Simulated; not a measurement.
Single-point calculation, with input and output: SnS

System: SnS (Pnma, 8 atoms in the cell).
Method: DFT, LDA, plane waves, PAW, no spin polarisation.

The structure derives from an entry of the Crystallography Open Database. The geometry comes from this level: r2SCAN. Figures and captions count atoms from 1; the log counts them from 0 in places.

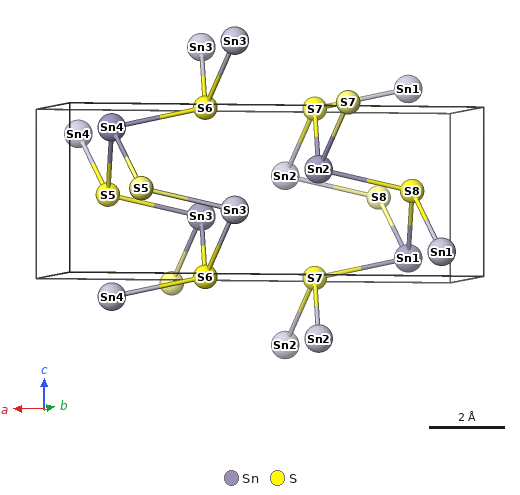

The input geometry (ball-and-stick view of the cell of the calculation, seen at an oblique angle; neighbours outside the cell are drawn fainter; atoms are numbered from 1 in the order of the input). Near neighbours in the crystal (not all of them lie inside the picture): Sn has 3 S at 2.63 to 2.64 Å; S has 3 Sn at 2.63 to 2.64 Å.

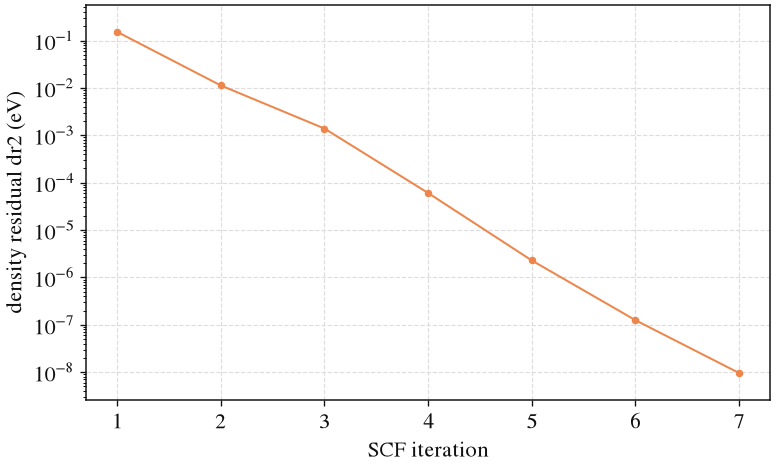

Convergence of the self-consistent field: density residual dr2 against the SCF iteration. The residual falls at every step.

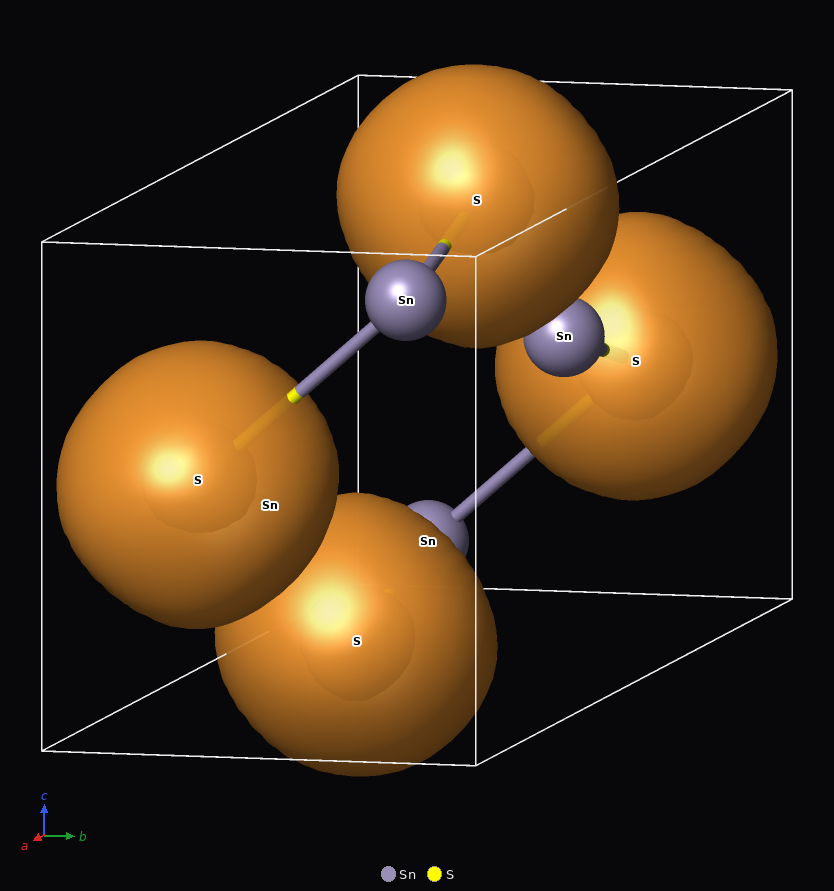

Isosurface of the electron localisation function at 0.65 (orange), seen slightly off an axis. Core shells and regions of very low density are left out. Sticks mark near contacts. The outline is the cell set on symmetry axes. Values along the shortest contacts: Sn–S (2.63 Å): the ELF is about 0.50 at the midpoint. Core electrons are frozen (PAW), so the fields are smoothed inside the atomic spheres.

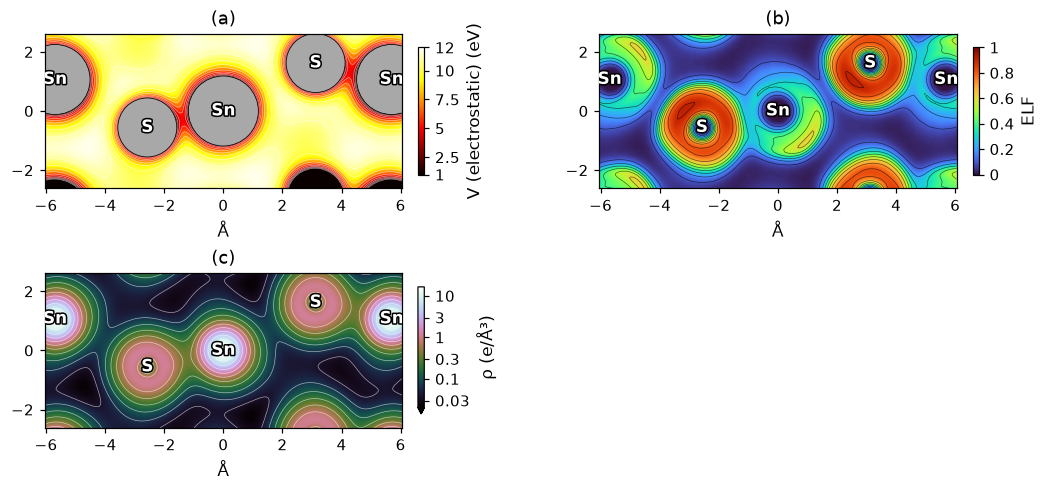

(a) electrostatic potential (local pseudopotential plus Hartree) felt by an electron; (b) ELF; (c) valence pseudo-density on the (010) plane of the conventional cell. Grey discs, where drawn, cover atomic cores. Sn–S (2.63 Å): ρ is about 0.39 e/Å³ halfway; the ELF is about 0.50 at the midpoint. Away from the nuclei the density in this plane falls to 0.02 e/Å³ at its lowest. Outside the cores the potential energy rises away from the atoms and is highest about 2.1 Å from the nearest atoms; outside the discs it spans about 10 eV, and its zero is arbitrary.

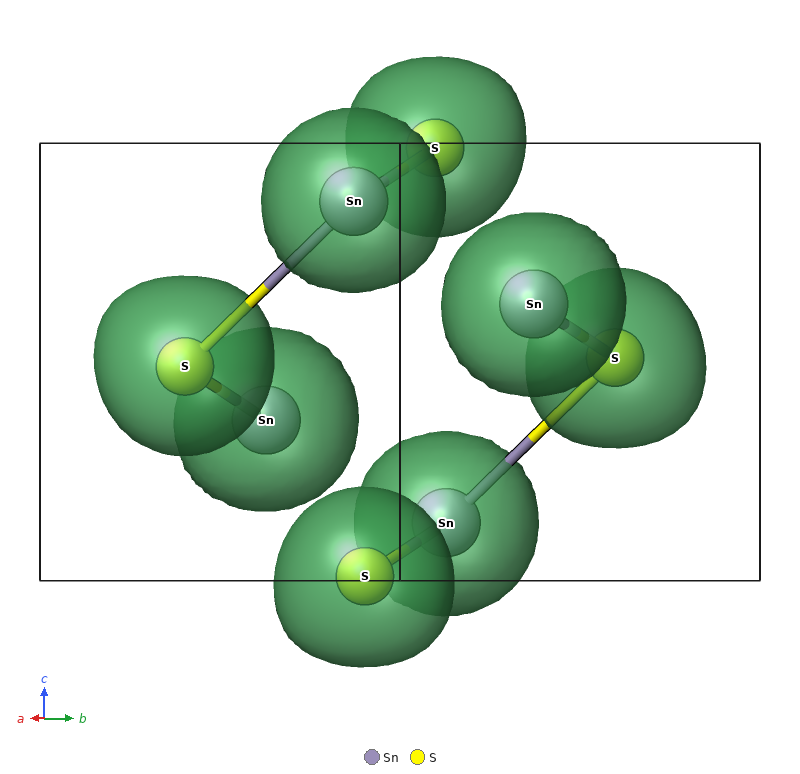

Isosurface of the valence pseudo-density at 0.6 e/Å³ (green), seen along [110]. Sticks mark near contacts. The outline is the cell set on symmetry axes. At this value the density breaks into separate islands; it holds about 65 % of the electrons treated as valence (semicore included). It is pinched off along the Sn–S (2.63 Å) contacts. On the grid the lowest density along these lines, outside the cores, is 0.38 e/Å³ (Sn–S, 2.63 Å).

The input that produced these results follows, with the program's output.

## Input
```yaml
crystal:
  lattice:
    - [11.3904916127, 0.0, 0.0]
    - [0.0, 3.9602140011, 0.0]
    - [0.0, 0.0, 4.543197757]
  atoms:
    - { symbol: Sn, position: [0.1215835349, 0.25, 0.1326730264] }
    - { symbol: Sn, position: [0.3784164651, 0.75, 0.6326730264] }
    - { symbol: Sn, position: [0.6215835349, 0.25, 0.3673269736] }
    - { symbol: Sn, position: [0.8784164651, 0.75, 0.8673269736] }
    - { symbol: S, position: [0.847482396, 0.25, 0.4899509007] }
    - { symbol: S, position: [0.652517604, 0.75, 0.9899509007] }
    - { symbol: S, position: [0.347482396, 0.25, 0.0100490993] }
    - { symbol: S, position: [0.152517604, 0.75, 0.5100490993] }
kpoints:
  mp_grid: { grid: [2, 6, 6] }
  band_path:
    path:
      - [0.0, 0.0, 0.0]
      - [0.5, 0.0, 0.0]
      - [0.5, 0.5, 0.0]
      - [0.0, 0.5, 0.0]
      - [0.0, 0.0, 0.5]
      - [0.5, 0.0, 0.5]
      - [0.5, 0.5, 0.5]
      - [0.0, 0.5, 0.5]
      - [0.0, 0.0, 0.460938]
      - [0.0, 0.335937, 0.0]
      - [0.0, 0.3333333333, 0.0]
    npoints: 1
hamiltonian:
  xc: lda
scf:
  occupations: { method: fixed }
  n_extra_bands: 6
output:
  forces: true
  stress: true
  eigenvalues: true
  write_density: true
  write_potential: true
  elf: true
  volumetric_format: npy
```

Command:
```bash
dft run input.yaml --threads 8 --pin off --max-ram 20275MiB --backend cpu --events-out ev --progress --plain --runs-dir out
```

## Output
```
scf.n_extra_bands = 6 over 40 filled bands (N_el = 80.0): the run solves 46 bands
Engine: dft, x86_64-unknown-linux-gnu
Pseudopotentials: kind: paw
Pseudopotential: Sn, paw, valence charge 14, recommended cutoff 420 eV (normal), Sn.paw
Pseudopotential: S, paw, valence charge 6, recommended cutoff 420 eV (normal), S.paw
Functional definition: SPW92
  exchange = slater_x
  correlation = pw_c
Crystal: 8 atoms, lattice volume = 204.938 Å³
Basis set: ecut = 420 eV, 4021 PW (Γ)
Bands: 46, of which v1, the nominal top of the filled ones, is band 40 counted from 1 (39 counted from 0)
Symmetry: 8 space group operations
Space group: Pnma (ITA 62), of the structure as read, at distance tolerance 5.9e-5 Å
k-points: 32 of 72
Non-local potential: Sn, projectors of the file, l = 0: 2, l = 1: 2, l = 2: 2, l = 3: 2
Non-local potential: S, projectors of the file, l = 0: 2, l = 1: 2, l = 2: 2
PAW form: soft (Blöchl's): semilocal exchange-correlation on the pseudo side does not see the compensation charge
PAW frozen core: Sn, regenerated for the run's functional, and the local potential with it (the file was generated under x = pbe(κ = 0.804, μ = 0.2195149727645171), c = pbe(β = 0.06672455060314922))
PAW frozen core: S, regenerated for the run's functional, and the local potential with it (the file was generated under x = pbe(κ = 0.804, μ = 0.2195149727645171), c = pbe(β = 0.06672455060314922))
PAW one-centre angular grid: Sn, 590 points (default); XC on 64 Gauss nodes
PAW one-centre angular grid: S, 110 points (default); XC on 64 Gauss nodes
Initial density: superposition of atomic densities (neutral atoms: chi_scale 0, normalization atom), corrected by the library's trained network
Initial wavefunctions: pseudopotential atomic-orbital guess
Functional: x = slater, c = lda
SCF iter   1: F=—  HF=-26999.860039 eV  |F-HF|=—  |Δ(HF+E_count)|=         —  Δρ=7.15e-3  dr2=1.53e-1  ethr=1.77e-3  ⟨swp⟩=5.0  Hψ=5146  notcnv=0  defer=102
preconditioner: auto → Resta (q_TF=auto, 2.332 Å⁻¹)  ε∞=3.2  [insulator: Δε(μ)=0.922 eV  Ē_g=15.688 eV  n_scr=48 (ndim 8)  ℏωp=23.2 eV  f_vac=0.000  ε∞_Penn≈3.2]
SCF iter   2: F=—  HF=-26999.813752 eV  |F-HF|=—  |Δ(HF+E_count)|=   4.63e-2  Δρ=2.95e-3  dr2=1.13e-2  ethr=1.91e-4  ⟨swp⟩=2.0  Hψ=2009  notcnv=0  defer=121
SCF iter   3: F=—  HF=-26999.809522 eV  |F-HF|=—  |Δ(HF+E_count)|=   4.23e-3  Δρ=9.08e-4  dr2=1.39e-3  ethr=1.42e-5  ⟨swp⟩=2.4  Hψ=2561  notcnv=0  defer=120
SCF iter   4: F=—  HF=-26999.809086 eV  |F-HF|=—  |Δ(HF+E_count)|=   4.36e-4  Δρ=1.97e-4  dr2=6.06e-5  ethr=1.73e-6  ⟨swp⟩=2.0  Hψ=1850  notcnv=0  defer=120
SCF iter   5: F=—  HF=-26999.809136 eV  |F-HF|=—  |Δ(HF+E_count)|=   5.00e-5  Δρ=3.44e-5  dr2=2.28e-6  ethr=7.58e-8  ⟨swp⟩=2.5  Hψ=2080  notcnv=0  defer=75
SCF iter   6: F=—  HF=-26999.809136 eV  |F-HF|=—  |Δ(HF+E_count)|=   2.34e-7  Δρ=6.66e-6  dr2=1.25e-7  ethr=2.85e-9  ⟨swp⟩=2.6  Hψ=2486  notcnv=0  defer=75
SCF iter   7: F=-26999.809136 eV  HF=-26999.809136 eV  |F-HF|=2.76e-9  |Δ(HF+E_count)|=   3.60e-8  Δρ=1.89e-6  dr2=9.57e-9  ethr=1.25e-10  ⟨swp⟩=17.1  Hψ=11981  notcnv=0
SCF 1 converged in 7 iterations: F = -26999.809136 eV  dr2 = 9.57e-9
  greatest PAW one-centre occupation: 0.993 electrons in one spin orbital (limit 2), on the Sn atom at site 3 (counted from 0), in its partial waves of l = 2
NSCF: frozen V_eff on 11 k-points
SCF converged after 7 iterations
Free energy (F): -26999.809136 eV
Harris-Foulkes:  -26999.809136 eV  (|F-HF|=2.76e-9)
Internal energy: -26999.809136 eV  (E = F + TS)
E sigma→0 (E₀):  -26999.809136 eV
Fermi energy:    7.010449 eV
--- Per-component energies (eV) ---
  E_band       = -479.726631
  E_kinetic    = 1170.918675
  E_local      = -4575.690598  (includes V_loc(G=0)·N_el)
  E_nonlocal   = 5.101197
  E_hartree    = 2545.273338
  E_xc         = -1901.074140
  E_vxc        = -744.352258  (∫ρ·V_xc dr)
  E_paw        = -18244.779231  (= ΣΔE_a)
  E_vpaw       = -1426.252972  (= ΣTr[D̂ρ^β])
  E_aug_tail   = 0.000004  (compensation charges beyond the density's cutoff)
  E_ewald      = -6001.870764
  E_core_change = 2.312383  (= ΣΔE_core)
  E_smearing   = -0.000000  (= −TS)
  E_closure    = 0.000000  (closes the sum)
  Σ components = -26999.809136   (vs F -26999.809136, Δ=0.00e0)
--- Forces (eV/Å), atoms counted from 1 ---
  atom   1  Sn     0.02530423     0.00000000     0.00044319
  atom   2  Sn    -0.02530423     0.00000000     0.00044319
  atom   3  Sn     0.02530423     0.00000000    -0.00044319
  atom   4  Sn    -0.02530423     0.00000000    -0.00044319
  atom   5  S      0.00879231     0.00000000    -0.02662592
  atom   6  S     -0.00879231     0.00000000    -0.02662592
  atom   7  S      0.00879231     0.00000000     0.02662592
  atom   8  S     -0.00879231     0.00000000     0.02662592
  max |Σ_I F_I| component: 5.20e-18 eV/Å
--- Stress (GPa, compression-positive) ---
       -2.997883       0.000000       0.000000
        0.000000      -2.903349       0.000000
        0.000000       0.000000      -3.238015
  P = ⅓ Tr σ = -3.0464 GPa (-30.464 kbar)
--- Band table (eV; the first three rows and the last of 32) ---
  k-point 0: bands = ["-13.9261", "-13.9125", "-13.9040", "-13.8952", "-13.8914", "-13.8884", "-13.8859", "-13.8823", "-13.8698", "-13.8689", "-13.8642", "-13.8539", "-13.8533", "-13.8527", "-13.8322", "-13.8275", "-13.8232", "-13.8202", "-13.8151", "-13.8126", "-6.4049", "-6.1488", "-5.1583", "-4.7737", "-0.0869", "0.7443", "1.8010", "2.5150", "2.5388", "3.6090", "3.9072", "3.9701", "3.9921", "4.2781", "5.0488", "5.1787", "5.4404", "6.1583", "6.3858", "6.8722", "8.2569", "9.7774", "9.8930", "9.9417", "10.2754", "10.8076"]
  k-point 1: bands = ["-13.9242", "-13.9114", "-13.9049", "-13.8962", "-13.8923", "-13.8885", "-13.8876", "-13.8830", "-13.8672", "-13.8660", "-13.8633", "-13.8540", "-13.8538", "-13.8519", "-13.8317", "-13.8269", "-13.8224", "-13.8210", "-13.8166", "-13.8132", "-6.2932", "-6.0440", "-5.1765", "-4.8321", "-0.3773", "0.5982", "1.2781", "1.9159", "2.5663", "3.8864", "4.1042", "4.3966", "4.4110", "4.5678", "5.0875", "5.4375", "5.5603", "6.0250", "6.5647", "6.8260", "8.4421", "9.1315", "9.9009", "10.0189", "10.0221", "10.4088"]
  k-point 2: bands = ["-13.9191", "-13.9083", "-13.9078", "-13.8992", "-13.8936", "-13.8911", "-13.8883", "-13.8851", "-13.8615", "-13.8608", "-13.8597", "-13.8553", "-13.8544", "-13.8513", "-13.8300", "-13.8252", "-13.8233", "-13.8203", "-13.8200", "-13.8151", "-5.9893", "-5.7575", "-5.2967", "-5.0334", "-0.6992", "0.2199", "0.4139", "1.1888", "2.9150", "4.2237", "4.4614", "4.7084", "5.0654", "5.1015", "5.1554", "5.3508", "5.6832", "6.5617", "6.7221", "6.9656", "8.4058", "9.0393", "9.0833", "9.5118", "9.8082", "10.0149"]
  k-point 31: bands = ["-13.9194", "-13.9194", "-13.9194", "-13.9194", "-13.8798", "-13.8798", "-13.8798", "-13.8798", "-13.8613", "-13.8613", "-13.8613", "-13.8613", "-13.8413", "-13.8413", "-13.8413", "-13.8413", "-13.8109", "-13.8109", "-13.8109", "-13.8109", "-4.9558", "-4.9558", "-4.9558", "-4.9558", "0.2876", "0.2876", "0.2876", "0.2876", "2.8993", "2.8993", "2.8993", "2.8993", "3.5203", "3.5203", "3.5203", "3.5203", "5.7268", "5.7268", "5.7268", "5.7268", "9.7934", "9.7934", "9.7934", "9.7934", "11.3463", "11.3463"]
```

## File rho_z.tsv
```
# z_ang	rho[e/angstrom^3]
# format = dft-planar-average/11
# lattice	11.390491613	0.000000000	0.000000000
# lattice	0.000000000	3.960214001	0.000000000
# lattice	0.000000000	0.000000000	4.543197757
# sites	8
# site	50	1.384896235	0.990053500	0.602759796
# site	50	4.310349572	2.970160501	2.874358674
# site	50	7.080142041	0.990053500	1.668839083
# site	50	10.005595378	2.970160501	3.940437961
# site	16	9.653241124	0.990053500	2.225943833
# site	16	7.432496296	2.970160501	4.497542712
# site	16	3.957995317	0.990053500	0.045655045
# site	16	1.737250489	2.970160501	2.317253924
0.000000	3.515636e-1
0.141975	3.684295e-1
0.283950	4.094910e-1
0.425925	4.495652e-1
0.567900	4.602311e-1
0.709875	4.288830e-1
0.851850	3.696930e-1
0.993825	3.145692e-1
1.135799	2.924998e-1
1.277774	3.145692e-1
1.419749	3.696930e-1
1.561724	4.288830e-1
1.703699	4.602311e-1
1.845674	4.495652e-1
1.987649	4.094910e-1
2.129624	3.684295e-1
2.271599	3.515636e-1
2.413574	3.684295e-1
2.555549	4.094910e-1
2.697524	4.495652e-1
2.839499	4.602311e-1
2.981474	4.288830e-1
3.123448	3.696930e-1
3.265423	3.145692e-1
3.407398	2.924998e-1
3.549373	3.145692e-1
3.691348	3.696930e-1
3.833323	4.288830e-1
3.975298	4.602311e-1
4.117273	4.495652e-1
4.259248	4.094910e-1
4.401223	3.684295e-1
```

## File v_z.tsv
```
# z_ang	v_es[eV]	v_tot[eV]
# format = dft-planar-average/11
# xc	lda
# density_cutoff_ev	1680
# datasets	Sn=:simpson_from_first_knot:soft:shift=-1220914	S=:simpson_from_first_knot:soft:shift=-1176600
# lattice	11.390491613	0.000000000	0.000000000
# lattice	0.000000000	3.960214001	0.000000000
# lattice	0.000000000	0.000000000	4.543197757
# sites	8
# site	50	1.384896235	0.990053500	0.602759796
# site	50	4.310349572	2.970160501	2.874358674
# site	50	7.080142041	0.990053500	1.668839083
# site	50	10.005595378	2.970160501	3.940437961
# site	16	9.653241124	0.990053500	2.225943833
# site	16	7.432496296	2.970160501	4.497542712
# site	16	3.957995317	0.990053500	0.045655045
# site	16	1.737250489	2.970160501	2.317253924
0.000000	3.221668e0	-7.270973e0
0.141975	3.494450e0	-6.966964e0
0.283950	4.235237e0	-6.139454e0
0.425925	5.252450e0	-4.993306e0
0.567900	6.277571e0	-3.803038e0
0.709875	6.998114e0	-2.879072e0
0.851850	7.245501e0	-2.414972e0
0.993825	7.178542e0	-2.313888e0
1.135799	7.111284e0	-2.318101e0
1.277774	7.178542e0	-2.313888e0
1.419749	7.245501e0	-2.414972e0
1.561724	6.998114e0	-2.879072e0
1.703699	6.277571e0	-3.803038e0
1.845674	5.252450e0	-4.993306e0
1.987649	4.235237e0	-6.139454e0
2.129624	3.494450e0	-6.966964e0
2.271599	3.221668e0	-7.270973e0
2.413574	3.494450e0	-6.966964e0
2.555549	4.235237e0	-6.139454e0
2.697524	5.252450e0	-4.993306e0
2.839499	6.277571e0	-3.803038e0
2.981474	6.998114e0	-2.879072e0
3.123448	7.245501e0	-2.414972e0
3.265423	7.178542e0	-2.313888e0
3.407398	7.111284e0	-2.318101e0
3.549373	7.178542e0	-2.313888e0
3.691348	7.245501e0	-2.414972e0
3.833323	6.998114e0	-2.879072e0
3.975298	6.277571e0	-3.803038e0
4.117273	5.252450e0	-4.993306e0
4.259248	4.235237e0	-6.139454e0
4.401223	3.494450e0	-6.966964e0
```

## Summary

| quantity | value |
| --- | --- |
| outcome | converged |
| space group (tolerance 0.01 Å) | Pnma (62) |
| electrons treated | 80 |
| free energy | −26999.8091 eV |
| Fermi energy | 7.010 eV |
| gap on the k-point mesh | 0.97 eV |
| pressure | −3.05 GPa |
| largest force (length of the vector) | 0.028 eV/Å |
| hardware | 8 threads of Intel Xeon @ 2.50GHz (Skylake/Cascade Lake), 32 GiB of memory available, shared host |
| wall time | 3.5 s (CPU time 23 s) |
| peak memory | 0.92 GiB |
